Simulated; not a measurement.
**Band-structure calculation, with input and output: Mn₂As (part 2 of 2)**

Mn₂As (12 atoms in the cell); DFT LDA, scalar-relativistic, plane waves, PAW, spin-polarised; cutoff 420 eV, 12×12×4 k-mesh, Gaussian smearing of 0.05 eV, collinear spins. The structure derives from an entry of the Crystallography Open Database.

Geometry of the input (Å; fractional positions):
```
3.5245  0.0000  0.0000
0.0000  3.5245  0.0000
0.0000  0.0000  11.7135
Mn 0.0000  0.0000  0.0000
Mn 0.5000  0.5000  0.0000
Mn 0.5000  0.0000  0.3385
Mn 0.0000  0.5000  0.1615
As 0.5000  0.0000  0.1391
As 0.0000  0.5000  0.3609
Mn 0.0000  0.0000  0.5000
Mn 0.5000  0.5000  0.5000
Mn 0.5000  0.0000  0.8385
Mn 0.0000  0.5000  0.6615
As 0.5000  0.0000  0.6391
As 0.0000  0.5000  0.8609
```

What the program printed, continued:
```
  k-point 1 ↑: bands = ["-60.6129", "-60.6123", "-60.2014", "-60.0986", "-58.8982", "-58.7926", "-58.4512", "-58.4505", "-29.7811", "-29.7699", "-29.7548", "-29.7548", "-29.7524", "-29.7524", "-29.4890", "-29.4890", "-29.3717", "-29.2651", "-29.1336", "-29.1336", "-28.1981", "-28.1981", "-28.1452", "-28.0575", "-27.8293", "-27.8293", "-27.7307", "-27.7177", "-27.6240", "-27.6240", "-27.6220", "-27.6220", "-17.2746", "-17.2743", "-17.2728", "-17.2711", "-17.2708", "-17.2698", "-17.2688", "-17.2656", "-17.2512", "-17.2512", "-17.2502", "-17.2502", "-17.2483", "-17.2483", "-17.2413", "-17.2413", "-17.2396", "-17.2396", "-17.2366", "-17.2366", "4.6110", "5.0129", "5.7328", "6.2950", "11.6913", "12.2015", "13.0809", "14.0782", "14.3716", "14.3716", "14.7003", "14.7003", "15.2990", "15.4662", "15.7697", "15.9075", "15.9164", "16.1752", "16.1752", "16.2897", "16.2962", "16.3369", "16.3369", "16.5351", "16.8414", "16.8414", "16.9896", "17.2771", "17.2771", "17.3518", "17.4515", "17.4722", "18.0037", "18.0037", "18.2336", "18.4888", "18.7201", "18.9306", "19.1084", "19.2171", "19.2171", "19.6375", "19.7281", "19.7281", "19.7885", "20.3868", "20.6117", "20.6266", "20.6266", "21.2333", "21.2333", "21.2781", "21.3224", "21.6110", "21.8062", "21.8062", "22.3301", "23.4273", "24.2864", "24.6652", "26.2456", "26.2717", "26.6992", "26.8935", "26.8935", "27.1740", "27.1740", "27.4053", "27.7691", "28.2658", "29.9573", "30.3074", "30.3256", "30.3256", "30.6235", "31.0164", "32.0438", "32.0438", "32.2429", "32.5917", "32.5917", "33.7431", "33.7431", "34.1008", "34.5052", "34.6605", "34.9477", "35.4890", "35.8736", "35.8736", "36.1015", "36.1015", "37.1944", "37.8859", "38.3670", "38.4160", "38.4358", "38.4358"]
  k-point 2 ↑: bands = ["-60.6129", "-60.6123", "-60.2014", "-60.0986", "-58.8982", "-58.7926", "-58.4512", "-58.4505", "-29.7811", "-29.7699", "-29.7548", "-29.7548", "-29.7524", "-29.7524", "-29.4890", "-29.4890", "-29.3717", "-29.2651", "-29.1336", "-29.1336", "-28.1981", "-28.1981", "-28.1452", "-28.0575", "-27.8293", "-27.8293", "-27.7307", "-27.7177", "-27.6240", "-27.6240", "-27.6220", "-27.6220", "-17.2746", "-17.2743", "-17.2727", "-17.2711", "-17.2708", "-17.2700", "-17.2687", "-17.2656", "-17.2512", "-17.2512", "-17.2502", "-17.2502", "-17.2484", "-17.2484", "-17.2413", "-17.2413", "-17.2397", "-17.2397", "-17.2366", "-17.2366", "4.7661", "4.7720", "6.0364", "6.0741", "11.8527", "11.9226", "13.3931", "13.8754", "14.3741", "14.3741", "14.6951", "14.6951", "15.3271", "15.4664", "15.6911", "15.9157", "15.9439", "16.2271", "16.2271", "16.3092", "16.3092", "16.3113", "16.3735", "16.4872", "16.7748", "16.7748", "16.9922", "17.3081", "17.3259", "17.3259", "17.4377", "17.4485", "18.0161", "18.0161", "18.2543", "18.4872", "18.7231", "18.9284", "19.1082", "19.1260", "19.1260", "19.7016", "19.7322", "19.9503", "19.9503", "20.3868", "20.3879", "20.3879", "20.6118", "21.2910", "21.2910", "21.3017", "21.3224", "21.5970", "21.8533", "21.8533", "22.8751", "22.8944", "24.2784", "24.4439", "26.2571", "26.6515", "26.9584", "26.9584", "27.0195", "27.0195", "27.1658", "27.3083", "27.5658", "27.6508", "30.1696", "30.3941", "30.7543", "30.8456", "31.1243", "31.1243", "31.1617", "31.1617", "32.9946", "32.9946", "33.0350", "33.0350", "33.1803", "33.3559", "34.1209", "34.4265", "35.1233", "35.3595", "36.7204", "36.7204", "36.9835", "36.9835", "37.7639", "37.7639", "37.8494", "37.8494", "37.9896", "38.0589"]
  k-point 83 ↓: bands = ["-60.6113", "-60.6113", "-60.1488", "-60.1488", "-58.8448", "-58.8448", "-58.4502", "-58.4502", "-29.7761", "-29.7761", "-29.7677", "-29.7677", "-29.7605", "-29.7605", "-29.5469", "-29.5469", "-29.3186", "-29.3186", "-29.0961", "-29.0961", "-28.2510", "-28.2510", "-28.0977", "-28.0977", "-27.7925", "-27.7925", "-27.7220", "-27.7220", "-27.6356", "-27.6356", "-27.6271", "-27.6271", "-17.2764", "-17.2764", "-17.2731", "-17.2731", "-17.2613", "-17.2613", "-17.2577", "-17.2577", "-17.2528", "-17.2528", "-17.2495", "-17.2495", "-17.2467", "-17.2467", "-17.2431", "-17.2431", "-17.2401", "-17.2401", "-17.2323", "-17.2323", "6.9549", "6.9549", "6.9711", "6.9711", "12.3722", "12.3722", "12.4256", "12.4256", "13.9230", "13.9230", "13.9481", "13.9481", "14.2059", "14.2059", "14.5511", "14.5511", "15.8204", "15.8204", "15.9778", "15.9778", "16.2507", "16.2507", "16.3780", "16.3780", "16.5868", "16.5868", "17.2287", "17.2287", "17.5142", "17.5142", "17.6235", "17.6235", "17.7363", "17.7363", "18.2719", "18.2719", "18.2758", "18.2758", "18.7864", "18.7864", "19.4459", "19.4459", "19.6314", "19.6314", "19.8198", "19.8198", "19.8509", "19.8509", "19.8649", "19.8649", "20.2792", "20.2792", "20.4537", "20.4537", "21.2568", "21.2568", "23.0618", "23.0618", "23.4653", "23.4653", "25.8361", "25.8361", "25.9187", "25.9187", "28.1071", "28.1071", "28.3759", "28.3759", "28.9454", "28.9454", "29.1624", "29.1624", "34.2988", "34.2988", "34.3106", "34.3106", "34.8662", "34.8662", "34.9146", "34.9146", "35.0220", "35.0220", "35.0982", "35.0982", "36.6471", "36.6471", "36.7702", "36.7702", "37.2906", "37.2906", "37.3684", "37.3684", "38.7179", "38.7179", "38.7621", "38.7621", "40.8642", "40.8642"]
--- Löwdin populations: 12 sites ---
  site symbol       q [e]    m [muB]
     0     Mn     14.7070     1.3019
     1     Mn     14.7070     1.3019
     2     Mn     14.6066     2.1778
     3     Mn     14.6066    -2.1778
     4     As     15.3274    -0.0205
     5     As     15.3274     0.0205
     6     Mn     14.7070    -1.3019
     7     Mn     14.7070    -1.3019
     8     Mn     14.6066    -2.1778
     9     Mn     14.6066     2.1778
    10     As     15.3274     0.0205
    11     As     15.3274    -0.0205
  spilling = 0.007978 (of n_electrons = 180.000000)
```

File populations.tsv:
```
# site	symbol	l	j	q_up	q_dn
# orbitals = lowdin
# n_electrons = 180.000000
# spilling = 0.007978
0	Mn	0_3S	-	0.998781	0.998849
0	Mn	0_4S	-	0.280913	0.266309
0	Mn	1_3P	-	2.997356	2.996857
0	Mn	2_3D	-	3.727401	2.440569
1	Mn	0_3S	-	0.998781	0.998849
1	Mn	0_4S	-	0.280913	0.266309
1	Mn	1_3P	-	2.997356	2.996857
1	Mn	2_3D	-	3.727401	2.440569
2	Mn	0_3S	-	0.999015	0.999107
2	Mn	0_4S	-	0.287094	0.251980
2	Mn	1_3P	-	2.996803	2.996069
2	Mn	2_3D	-	4.109291	1.967204
3	Mn	0_3S	-	0.999107	0.999015
3	Mn	0_4S	-	0.251980	0.287094
3	Mn	1_3P	-	2.996069	2.996803
3	Mn	2_3D	-	1.967201	4.109294
4	As	0_4S	-	0.783637	0.789952
4	As	1_4P	-	1.871087	1.885364
4	As	2_3D	-	4.998719	4.998625
5	As	0_4S	-	0.789951	0.783637
5	As	1_4P	-	1.885364	1.871086
5	As	2_3D	-	4.998625	4.998719
6	Mn	0_3S	-	0.998849	0.998781
6	Mn	0_4S	-	0.266308	0.280913
6	Mn	1_3P	-	2.996857	2.997356
6	Mn	2_3D	-	2.440578	3.727393
7	Mn	0_3S	-	0.998849	0.998781
7	Mn	0_4S	-	0.266308	0.280913
7	Mn	1_3P	-	2.996857	2.997356
7	Mn	2_3D	-	2.440578	3.727393
8	Mn	0_3S	-	0.999107	0.999015
8	Mn	0_4S	-	0.251980	0.287094
8	Mn	1_3P	-	2.996069	2.996803
8	Mn	2_3D	-	1.967201	4.109294
9	Mn	0_3S	-	0.999015	0.999107
9	Mn	0_4S	-	0.287094	0.251980
9	Mn	1_3P	-	2.996803	2.996069
9	Mn	2_3D	-	4.109291	1.967204
10	As	0_4S	-	0.789951	0.783637
10	As	1_4P	-	1.885364	1.871086
10	As	2_3D	-	4.998625	4.998719
11	As	0_4S	-	0.783637	0.789952
11	As	1_4P	-	1.871087	1.885364
11	As	2_3D	-	4.998719	4.998625
```

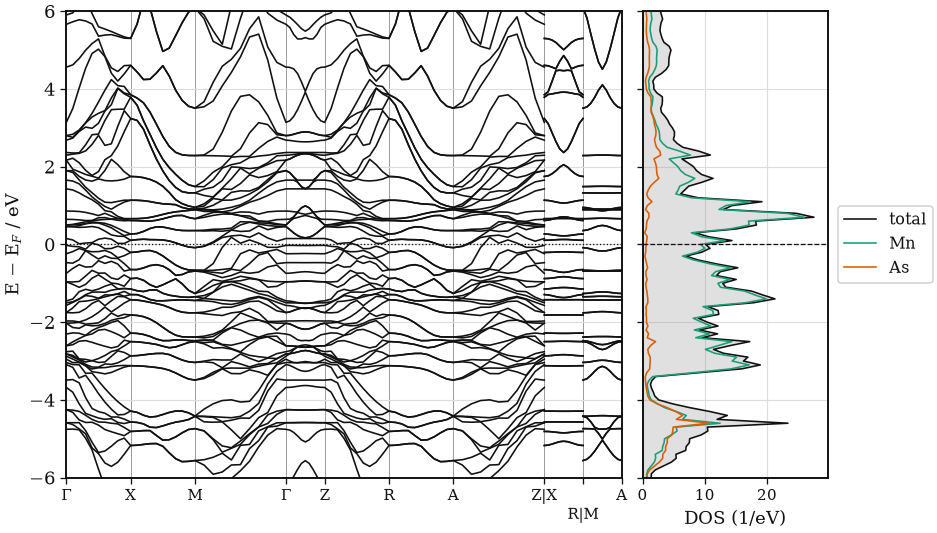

*Band structure along Γ–X–M–Γ–Z–R–A–Z|X–R|M–A and density of states (projected on Löwdin-orthogonalised atomic shells), with energies from the Fermi level.*

Bands cross the Fermi level: a metal at this level of theory.

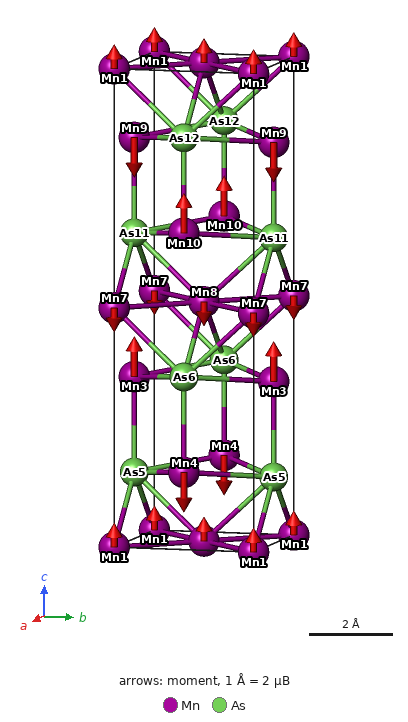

*Magnetic moments of the sites as red arrows (ball-and-stick view of the cell of the calculation, seen slightly off an axis; atoms are numbered from 1 in the order of the input); small moments hardly show. The run is collinear, so the axis drawn is arbitrary.*

Site moments: Mn4, Mn9 (−1.98 μB); Mn3, Mn10 (1.98 μB); Mn1, Mn2 (1.21 μB); Mn7, Mn8 (−1.21 μB). They are counted near the atoms and needn't add up to the moment of the cell.

Key numbers:

- outcome: converged
- space group (tolerance 0.01 Å): P4/nmm (129)
- electrons treated: 180
- free energy: −49826.6837 eV
- Fermi energy: 18.957 eV
- gap on the k-point mesh: none (metallic)
- net moment of the cell: 0.00 μB
- integrated absolute moment: 14.02 μB
- pressure: 0.00 GPa
- largest force (length of the vector): 0.005 eV/Å
- wall time: 4 min (CPU time 16 min)
- peak memory: 5 GiB

Remarks:

Warnings of the run: no lower state was ruled out.
